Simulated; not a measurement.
# TaAs2 (C2/m): reference runs

Reference runs on TaAs2: the cell as given and a disturbed copy.

All numbers are computed with an electronic-structure code; they aren't measurements. Logs are shortened: lines on timing, memory, paths and dates and some standing lists are left out, and cuts for length are marked.

**1. The crystal as given**

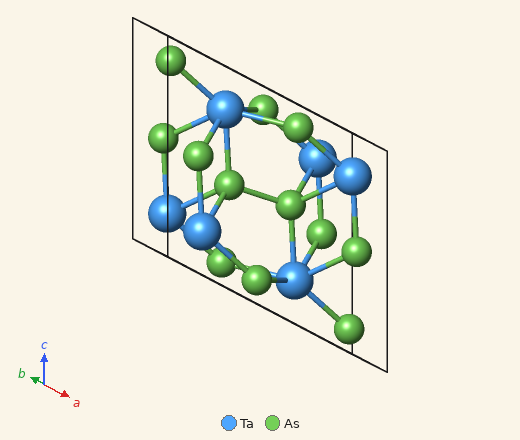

The structure, seen slightly off an axis (tantalum blue, arsenic green).

The cell is a database's computed one.

**2. Single point, PBE**

input.yaml

```yaml
crystal:
  lattice:
    - [4.683749572, -1.7099525662, 0.0]
    - [4.683749572, 1.7099525662, 0.0]
    - [-3.8745662758, 0.0, 6.7702717248]
  atoms:
    - { symbol: Ta, position: [0.15748994, 0.15748994, 0.19616329] }
    - { symbol: Ta, position: [0.84251006, 0.84251006, 0.80383671] }
    - { symbol: As, position: [0.4056544, 0.4056544, 0.10591713] }
    - { symbol: As, position: [0.5943456, 0.5943456, 0.89408287] }
    - { symbol: As, position: [0.86024681, 0.86024681, 0.47216247] }
    - { symbol: As, position: [0.13975319, 0.13975319, 0.52783753] }
hamiltonian:
  xc: pbe
  pseudopotentials: { kind: paw }
kpoints:
  mp_grid: { grid: [8, 8, 4] }
scf:
  occupations: { method: fermi_dirac, width: 0.05 }
output:
  forces: true
  stress: true
  eigenvalues: true
```

Potentials or basis: built-in PAW.

Command:

```console
$ dft run input.yaml --threads 2 --pin off --max-ram 5120MiB --backend cpu --events-out ev --progress --plain --runs-dir out
```

Output:

```text
Warning: RAYON_NUM_THREADS=2 ignored (pool sized by the plan → 2); use --threads N
Engine: dft, aarch64-unknown-linux-gnu
Pseudopotentials: kind: paw
Pseudopotential: Ta, paw, valence charge 13, recommended cutoff 420 eV (normal), Ta.paw
Pseudopotential: As, paw, valence charge 15, recommended cutoff 420 eV (normal), As.paw
Functional definition: PBE
  parameter kappa = 0.804
  parameter beta = 0.06672455060314922
  exchange = pbe_x(kappa = kappa, mu = beta*pi^2/3)
  correlation = pbe_c(beta = beta)
Crystal: 6 atoms, lattice volume = 108.446 Å³
Basis set: ecut = 420 eV, 2141 PW (Γ), exchange–correlation on 72×72×108 points (8 copies of the dense FFT grid, shifted against one another)
Bands: 52, of which v1, the nominal top of the filled ones, is band 43 counted from 1 (42 counted from 0)
Symmetry: 4 space group operations
Space group: C2/m (ITA 12), of the structure as read, at distance tolerance 4.8e-5 Å
k-points: 78 of 256
Non-local potential: Ta, projectors of the file, l = 0: 3, l = 1: 2, l = 2: 2, l = 3: 1
Non-local potential: As, projectors of the file, l = 0: 2, l = 1: 2, l = 2: 3, l = 3: 1
PAW form: soft (Blöchl's): semilocal exchange-correlation on the pseudo side does not see the compensation charge
PAW one-centre angular grid: Ta, 590 points (default); XC on 64 Gauss nodes
PAW one-centre angular grid: As, 590 points (default); XC on 64 Gauss nodes
Initial density: superposition of atomic densities (neutral atoms: chi_scale 0, normalization atom), corrected by the library's trained network
Initial wavefunctions: pseudopotential atomic-orbital guess
Functional: x = pbe(κ = 0.804, μ = 0.2195149727645171), c = pbe(β = 0.06672455060314922)
SCF iter   1: F=—  HF=-39291.862782 eV  |F-HF|=—  |Δ(HF+E_count)|=         —  Δρ=4.63e-3  dr2=1.93e-2  ethr=1.77e-3  ⟨swp⟩=6.0  Hψ=14876  notcnv=0  defer=12
preconditioner: auto → Kerker (q_TF=auto, 2.625 Å⁻¹)  [metal: Δε(μ)=0.059 eV  Ē_g=8.125 eV  σ=0.050 eV  W_gap=0.28  n_scr=30 (ndim 8)  ℏωp=19.5 eV  f_vac=0.000  D(μ)=0.56/eV (n_scr^D=2)]
SCF iter   2: F=—  HF=-39291.864848 eV  |F-HF|=—  |Δ(HF+E_count)|=   2.07e-3  Δρ=2.75e-3  dr2=8.06e-3  ethr=2.25e-5  ⟨swp⟩=1.0  Hψ=4682  notcnv=0  defer=70
SCF iter   3: F=—  HF=-39291.866301 eV  |F-HF|=—  |Δ(HF+E_count)|=   1.45e-3  Δρ=4.47e-4  dr2=5.70e-4  ethr=9.38e-6  ⟨swp⟩=2.1  Hψ=6234  notcnv=0  defer=70
SCF iter   4: F=—  HF=-39291.865998 eV  |F-HF|=—  |Δ(HF+E_count)|=   3.03e-4  Δρ=3.03e-4  dr2=1.58e-4  ethr=6.63e-7  ⟨swp⟩=2.0  Hψ=6305  notcnv=0  defer=70
SCF iter   5: F=—  HF=-39291.866003 eV  |F-HF|=—  |Δ(HF+E_count)|=   4.80e-6  Δρ=8.38e-5  dr2=9.02e-6  ethr=1.84e-7  ⟨swp⟩=2.3  Hψ=5215  notcnv=0  defer=70
SCF iter   6: F=—  HF=-39291.866081 eV  |F-HF|=—  |Δ(HF+E_count)|=   7.82e-5  Δρ=2.87e-5  dr2=2.12e-6  ethr=1.05e-8  ⟨swp⟩=2.0  Hψ=6316  notcnv=0  defer=70
SCF iter   7: F=—  HF=-39291.866081 eV  |F-HF|=—  |Δ(HF+E_count)|=   3.57e-8  Δρ=9.48e-6  dr2=1.43e-7  ethr=2.47e-9  ⟨swp⟩=2.0  Hψ=4908  notcnv=0  defer=70
SCF iter   8: F=-39291.866081 eV  HF=-39291.866081 eV  |F-HF|=5.17e-10  |Δ(HF+E_count)|=   2.21e-8  Δρ=2.97e-6  dr2=1.53e-8  ethr=1.16e-10  ⟨swp⟩=8.4  Hψ=14550  notcnv=0
SCF 1 converged in 8 iterations: F = -39291.866081 eV  dr2 = 1.53e-8
SCF converged after 8 iterations
Free energy (F): -39291.866081 eV
Harris-Foulkes:  -39291.866081 eV  (|F-HF|=5.17e-10)
Internal energy: -39291.861428 eV  (E = F + TS)
E sigma→0 (E₀):  -39291.863755 eV
Entropy (-TS):   -0.004652 eV (-0.775 meV/atom)
Fermi energy:    15.015446 eV
--- Per-component energies (eV) ---
  E_band       = -971.680560
  E_kinetic    = 1149.689979
  E_local      = -7104.794369  (includes V_loc(G=0)·N_el)
  E_nonlocal   = -2651.880038
  E_hartree    = 3833.615805
  E_xc         = -757.216449
  E_vxc        = -730.070515  (∫ρ·V_xc dr)
  E_paw        = -24136.384078  (= ΣΔE_a)
  E_vpaw       = 698.143444  (= ΣTr[D̂ρ^β])
  E_aug_tail   = 0.000352  (compensation charges beyond the density's cutoff)
  E_ewald      = -9624.892630
  E_smearing   = -0.004652  (= −TS)
  E_closure    = 0.000000  (closes the sum)
  Σ components = -39291.866081   (vs F -39291.866081, Δ=0.00e0)
--- Forces (eV/Å), atoms counted from 1 ---
  atom   1  Ta     0.02121169     0.00000000    -0.04421024
  atom   2  Ta    -0.02121169    -0.00000000     0.04421024
  atom   3  As    -0.15978241     0.00000000     0.12870561
  atom   4  As     0.15978241    -0.00000000    -0.12870561
  atom   5  As    -0.07597462     0.00000000     0.02876070
  atom   6  As     0.07597462    -0.00000000    -0.02876070
  max |Σ_I F_I| component: 2.78e-17 eV/Å
--- Stress (GPa, compression-positive) ---
        2.971436      -0.000000       0.098505
       -0.000000       1.125048      -0.000000
        0.098504      -0.000000       2.260377
  P = ⅓ Tr σ = 2.1190 GPa (21.190 kbar)
--- Band table (eV; the first three rows and the last of 78) ---
  k-point 0: bands = ["-53.0481", "-53.0349", "-20.6953", "-20.6335", "-20.6254", "-20.6217", "-20.5849", "-20.5541", "-20.5441", "-20.5410", "-20.5323", "-20.5142", "-20.4240", "-20.4028", "-20.4000", "-20.3971", "-20.3932", "-20.3776", "-20.3745", "-20.3725", "-20.3631", "-20.3579", "-19.6822", "-19.5774", "-19.5712", "-19.5142", "-19.4952", "-19.3959", "0.8761", "2.8789", "4.6885", "6.2677", "8.7978", "9.3159", "10.1648", "12.1272", "12.8880", "12.9983", "13.0794", "13.1390", "13.8828", "14.0551", "14.6106", "15.9440", "16.2818", "16.7852", "17.8916", "18.2621", "18.7564", "18.8555", "19.8649", "19.8815"]
  k-point 1: bands = ["-53.0481", "-53.0350", "-20.6952", "-20.6335", "-20.6255", "-20.6229", "-20.5848", "-20.5542", "-20.5442", "-20.5413", "-20.5323", "-20.5138", "-20.4234", "-20.4030", "-20.3999", "-20.3971", "-20.3934", "-20.3781", "-20.3741", "-20.3725", "-20.3631", "-20.3582", "-19.6711", "-19.5852", "-19.5661", "-19.5168", "-19.4927", "-19.4033", "1.0618", "2.4379", "4.8964", "6.2961", "8.9475", "9.7048", "10.0952", "12.0670", "12.2967", "12.7604", "13.2176", "13.2456", "14.0668", "14.0803", "14.1309", "16.0079", "16.5190", "16.6131", "17.7898", "18.1267", "18.8520", "18.9354", "19.8371", "20.0150"]
  k-point 2: bands = ["-53.0480", "-53.0350", "-20.6950", "-20.6335", "-20.6255", "-20.6241", "-20.5848", "-20.5542", "-20.5442", "-20.5416", "-20.5324", "-20.5135", "-20.4227", "-20.4031", "-20.3998", "-20.3971", "-20.3936", "-20.3786", "-20.3738", "-20.3725", "-20.3631", "-20.3585", "-19.6583", "-19.5920", "-19.5632", "-19.5190", "-19.4907", "-19.4111", "1.4267", "1.8766", "5.0377", "6.3154", "9.3466", "9.7341", "10.5303", "11.0095", "12.7752", "12.8263", "12.8953", "13.1041", "13.5551", "14.2268", "14.6822", "15.0404", "17.1603", "17.3037", "17.3317", "17.9866", "18.4310", "18.9695", "19.6188", "20.2011"]
  k-point 77: bands = ["-53.0480", "-53.0349", "-20.7036", "-20.6670", "-20.6025", "-20.5917", "-20.5805", "-20.5727", "-20.5475", "-20.5366", "-20.5236", "-20.5184", "-20.4092", "-20.4082", "-20.4053", "-20.3938", "-20.3904", "-20.3877", "-20.3783", "-20.3715", "-20.3623", "-20.3487", "-19.6783", "-19.6066", "-19.5559", "-19.5226", "-19.4972", "-19.3969", "2.4963", "2.6514", "3.8959", "4.1114", "8.6374", "9.1488", "12.4931", "12.9324", "12.9348", "12.9675", "13.2348", "13.9336", "14.1734", "14.3384", "15.1008", "15.6221", "16.1310", "16.4042", "17.0444", "17.8685", "18.1410", "18.5105", "18.8762", "19.4401"]
```

Wall time 12 s (2 threads of Arm Neoverse V1, shared host); peak memory 0.61 GiB.

What came out:

| Quantity | Value |
| --- | --- |
| Free energy | -39291.8661 eV |
| Pressure | 2.1 GPa |
| Largest force | 0.205 eV/Å |
| Band gap on the k mesh | none (metal or under the smearing width) |

Forces in eV/Å, atoms in the order of the input:
```
Ta   0.021  0.000 -0.044
Ta  -0.021  0.000  0.044
As  -0.160  0.000  0.129
As   0.160  0.000 -0.129
As  -0.076  0.000  0.029
As   0.076  0.000 -0.029
```

Stress tensor (GPa, compression positive):
```
2.97 0.00 0.10
0.00 1.13 0.00
0.10 0.00 2.26
```

The run has no spin-orbit coupling, so splittings on Ta are missing.

**3. Single point, PBE (atoms moved at random, drawn with an rms of 0.05 Å)**

input.yaml

```yaml
crystal:
  lattice:
    - [4.683749572, -1.7099525662, 0.0]
    - [4.683749572, 1.7099525662, 0.0]
    - [-3.8745662758, 0.0, 6.7702717248]
  atoms:
    - { symbol: Ta, position: [0.158467, 0.147566, 0.195595] }
    - { symbol: Ta, position: [0.841064, 0.833669, 0.799704] }
    - { symbol: As, position: [0.39767, 0.406407, 0.10346] }
    - { symbol: As, position: [0.578384, 0.596958, 0.881795] }
    - { symbol: As, position: [0.880937, 0.841113, 0.475259] }
    - { symbol: As, position: [0.133608, 0.14323, 0.524543] }
hamiltonian:
  xc: pbe
  pseudopotentials: { kind: paw }
kpoints:
  mp_grid: { grid: [8, 8, 4] }
scf:
  occupations: { method: fermi_dirac, width: 0.05 }
output:
  forces: true
  stress: true
  eigenvalues: true
```

Potentials or basis: built-in PAW.

Command:

```console
$ dft run input.yaml --threads 2 --pin off --max-ram 5120MiB --backend cpu --events-out ev --progress --plain --runs-dir out
```

It took 33 s on 2 threads of Arm Neoverse V1, shared host; peak memory 0.74 GiB.

It converged, with:

```yaml
Free_energy: -39291.8067 eV
Pressure: 1.8 GPa
Largest_force: 0.718 eV/Å
Band_gap_on_the_k_mesh: none (metal or under the smearing width)
```

Forces on the atoms (eV/Å):
```
Ta   0.519  0.142 -0.475
Ta   0.203  0.333  0.331
As  -0.261 -0.230  0.076
As  -0.186 -0.347  0.516
As  -0.151  0.326 -0.477
As  -0.124 -0.225  0.029
```

Stress tensor (GPa, compression positive):
```
 3.26  0.39 -0.10
 0.39  0.55  0.39
-0.10  0.39  1.69
```

Levels at points of the mesh, in eV from the Fermi level:
| k point | band 39 | band 40 | band 41 | band 42 | band 43 | band 44 | band 45 | band 46 | band 47 | band 48 |
| --- | --- | --- | --- | --- | --- | --- | --- | --- | --- | --- |
| (0.00, 0.00, 0.00) | -1.92 | -1.88 | -1.16 | -0.94 | -0.40 | 0.92 | 1.28 | 1.76 | 2.83 | 3.23 |
| (0.00, 0.00, -0.50) | -2.06 | -1.89 | -1.54 | -0.89 | -0.44 | 0.10 | 2.21 | 2.30 | 2.34 | 2.88 |
| (0.00, -0.50, 0.00) | -2.91 | -2.28 | -1.96 | -1.50 | -1.20 | 1.50 | 1.85 | 2.42 | 2.70 | 3.10 |
| (0.00, -0.50, -0.50) | -2.50 | -2.26 | -1.88 | -1.70 | -0.86 | 0.60 | 1.33 | 1.93 | 2.81 | 3.49 |
| (-0.50, 0.00, 0.00) | -2.75 | -2.32 | -1.95 | -1.44 | -1.21 | 1.51 | 2.07 | 2.45 | 2.67 | 3.12 |
| (-0.50, 0.00, -0.50) | -2.56 | -2.15 | -1.84 | -1.68 | -0.86 | 0.50 | 1.38 | 1.91 | 2.89 | 3.51 |
| (-0.50, -0.50, 0.00) | -1.92 | -1.14 | -0.92 | -0.24 | -0.09 | 0.67 | 0.95 | 1.63 | 2.26 | 2.69 |
| (-0.50, -0.50, -0.50) | -1.78 | -1.17 | -0.87 | -0.70 | 0.11 | 0.63 | 1.18 | 1.35 | 1.97 | 2.84 |

The run has no spin-orbit coupling, so splittings on Ta are missing.
